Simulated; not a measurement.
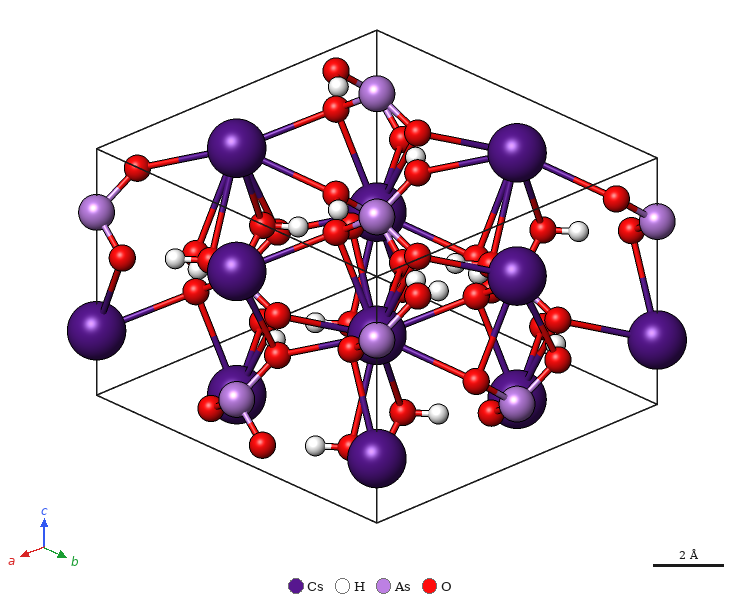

The figure gives a ball-and-stick picture of the atoms, viewed along [111]. The edges of the conventional unit cell are marked.

Unit-cell dimensions: a = 11.18 Å, b = 11.61 Å, c = 7.88 Å, α = 90.00°, β = 90.00°, γ = 90.00°.

Bonds shown: As–O up to 2.15 Å, Cs–O up to 3.93 Å, H–O up to 1.27 Å (cut-off distances).

The composition is CsAsH2O4.

> Give the crystal system and centring.

Face-centred orthorhombic.

> What is the coordination of Cs?

Each Cs has eight O at about 3.1 to 3.3 Å.

> How is As coordinated?

Each As has four O in a tetrahedral arrangement at about 1.7 Å.

> How far does the bonding extend?

With all bonds counted the structure is a three-dimensional framework. Leaving out the bonds to Cs, what remains is separate AsH2O4 groups.

Provenance: a structure listed in the Materials Project. Earlier steps of the study may have refined or changed the cell and positions. The program was used for an electronic-structure calculation on it.

Timing: the run behind this (16 atoms in its input) took 2.4 min of wall time on one NVIDIA H100 GPU, with 2 threads of AMD EPYC 7R13 (Zen 3). The host was shared, and the program was a development build.
